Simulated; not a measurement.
A series of calculations on NiSbSe

### Relaxation

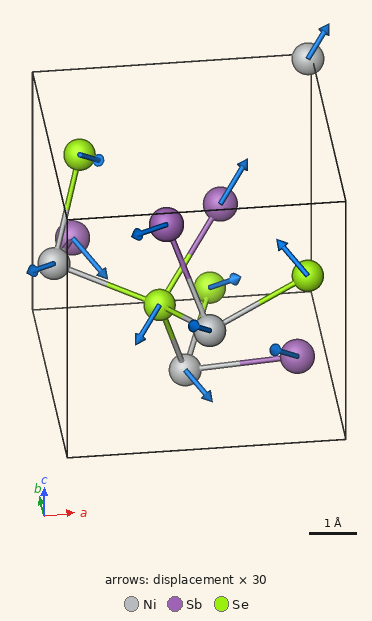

This is a relaxation of a crystal of NiSbSe (set up in P2_13). The starting structure is drawn; blue arrows show the displacements, 30 times their true length.

A ball-and-stick model of the cell of the calculation, seen from a free direction.

Case: the database's cell, atoms relaxed.

Level of theory: DFT PBE, scalar-relativistic, plane waves, PAW. Settings: plane-wave cutoff 420 eV; k-point mesh 6 × 6 × 6; occupations gaussian; smearing width 0.1 eV; no spin polarisation; atoms relaxed in a fixed cell; force threshold 0.01 eV/Å; at most 40 steps.

**Describe the change and its energy.**

The largest moves, 0.040 Å, are those of Sb atoms. Largest moves by element: Sb 0.040 Å, Se 0.036 Å, Ni 0.031 Å. The cell stays as it was. Near-neighbour distances that change, for instance: Sb–Se 2.629 → 2.705 Å, Ni–Sb 2.592 → 2.568 Å, Ni–Se 2.461 → 2.470 Å. The space group stays P2_13 (No. 198). The energy falls by 76.0 meV per cell of the calculation in 3 geometry steps. The largest force component goes from 0.26 to 0.0015 eV/Å.

### Relaxation

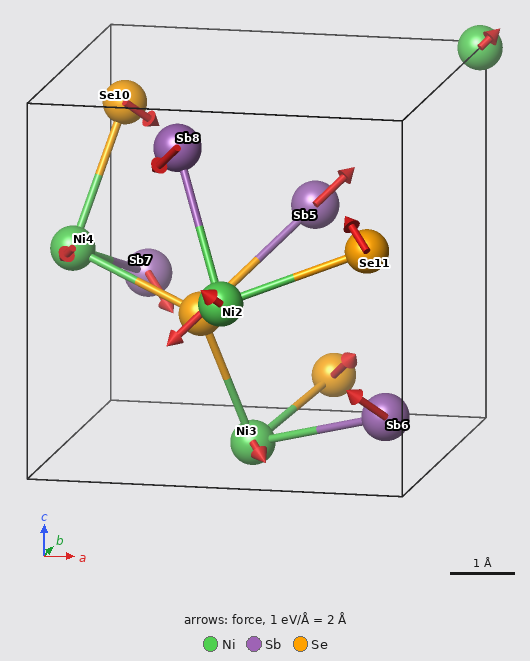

Starting geometry of solid NiSbSe (set up in P2_13) with the computed forces as red arrows. The picture is a ball-and-stick view of the cell of the calculation, seen slightly off an axis.

Computed with DFT PBE, scalar-relativistic, plane waves, PAW. Settings: plane-wave cutoff 420 eV; k-point mesh 6 × 6 × 6; occupations gaussian; smearing width 0.1 eV; no spin polarisation; cell and atoms relaxed; force threshold 0.005 eV/Å; at most 80 steps.

Question: Is this structure relaxed? If not, where do the atoms go?

Answer: It isn't relaxed: the largest force vector, on Sb atoms, is 0.45 eV/Å. The atoms end up moving mostly along the starting forces (cosine between the two patterns 0.95). Over 4 accepted moves (5 points after the start) the energy falls by 9.1 meV per atom. Largest force component: 0.26 eV/Å at the start, 0.0042 eV/Å at the end. Pressure: 2.62 GPa at the start and 0.01 GPa at the end. The SCF was repeated once at an unchanged geometry on a basis and grid sized afresh for the cell, which shifted the energy by 0.1 meV per atom at most. The largest moves relative to the cell, 0.038 Å, are those of Ni atoms. By element the largest moves are Ni 0.038 Å, Sb 0.034 Å, Se 0.032 Å. The volume changes by +2.2 %, with a = b = c 6.087 → 6.132 Å (+0.7 %). Among the contacts that change: Sb–Se 2.629 → 2.714 Å, Ni–Se 2.461 → 2.493 Å, Ni–Sb 2.592 → 2.584 Å. The space group stays P2_13 (No. 198).

### A change

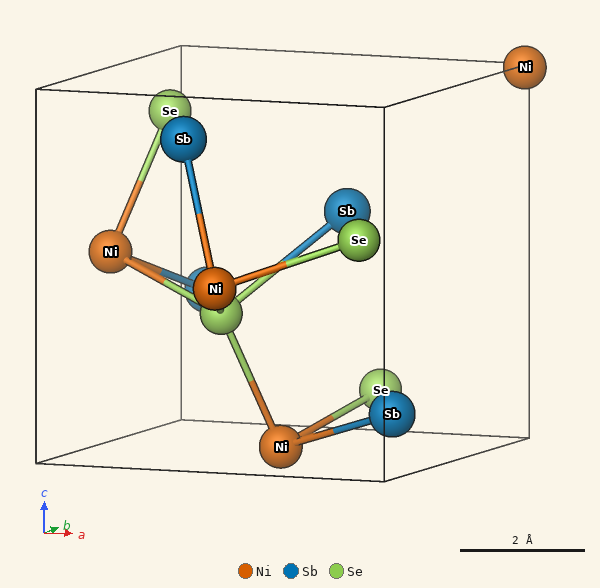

Reference structure: a crystal of NiSbSe (set up in P2_13). Style: ball-and-stick. Shown: the cell of the calculation, slightly off an axis.

Method: DFT PBE, scalar-relativistic, plane waves, PAW. Settings: plane-wave cutoff 420 eV; k-point mesh 6 × 6 × 6; occupations gaussian; smearing width 0.1 eV; no spin polarisation.

The variant: The volume is changed by +10.0 %. The atoms are relaxed in that cell.

Input file:
```yaml
crystal:
  lattice:
    - [6.3299906718, 0.0, 0.0]
    - [0.0, 6.3299906718, 0.0]
    - [0.0, 0.0, 6.3299906718]
  atoms:
    - { symbol: Ni, position: [0.9921811584, 0.9921811584, 0.9921811584] }
    - { symbol: Ni, position: [0.5078188416, 0.0078188416, 0.4921811584] }
    - { symbol: Ni, position: [0.4921811584, 0.5078188416, 0.0078188416] }
    - { symbol: Ni, position: [0.0078188416, 0.4921811584, 0.5078188416] }
    - { symbol: Sb, position: [0.6287698571, 0.6287698571, 0.6287698571] }
    - { symbol: Sb, position: [0.8712301429, 0.3712301429, 0.1287698571] }
    - { symbol: Sb, position: [0.1287698571, 0.8712301429, 0.3712301429] }
    - { symbol: Sb, position: [0.3712301429, 0.1287698571, 0.8712301429] }
    - { symbol: Se, position: [0.376455488, 0.376455488, 0.376455488] }
    - { symbol: Se, position: [0.123544512, 0.623544512, 0.876455488] }
    - { symbol: Se, position: [0.876455488, 0.123544512, 0.623544512] }
    - { symbol: Se, position: [0.623544512, 0.876455488, 0.123544512] }
basis:
  ecutwfc: 420
kpoints:
  mp_grid: { grid: [6, 6, 6] }
hamiltonian:
  xc: pbe
scf:
  occupations: { method: gaussian, width: 0.1 }
output:
  forces: true
  stress: true
  eigenvalues: true
relax:
  adjacent_minimum: "off"
  f_tol: 0.01
  max_steps: 30
```

Command:
```bash
dft run input.yaml --threads 2 --pin off --max-ram 5120MiB --backend cpu --events-out ev --progress --plain --runs-dir out
```

**Predict the response.**

Cell: a = b = c 6.132 → 6.330 Å (+3.2 %). Volume +10.0 %. The largest moves relative to the cell, 0.041 Å, are those of Sb5, Sb6, Sb7 and Sb8. Sb5 goes along [−1 −1 −1]. By element the largest moves are Sb 0.041 Å, Ni 0.029 Å, Se 0.019 Å. Some distances before and after: Ni–Se 2.493 → 2.591 Å, Ni–Sb 2.584 → 2.659 Å, Sb–Se 2.714 → 2.741 Å. The space group stays P2_13 (No. 198). Energy change: +44.5 meV per atom. The pressure goes from 0.0 to −6.7 GPa.

The changed structure in the same view:

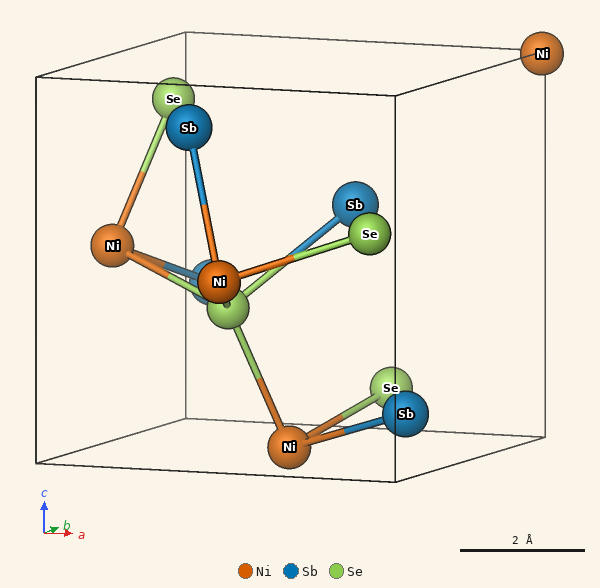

Wall-clock times with 12 atoms in the input: PBE relaxation (2 runs), 2.3 to 2.7 min each; PBE single point, 3.8 min; PBE cell relaxation, 4.1 min. They ran on 2 threads of Arm Neoverse V2. This isn't a like-for-like benchmark. The hosts were shared, so the times are rough. The program was a development build.
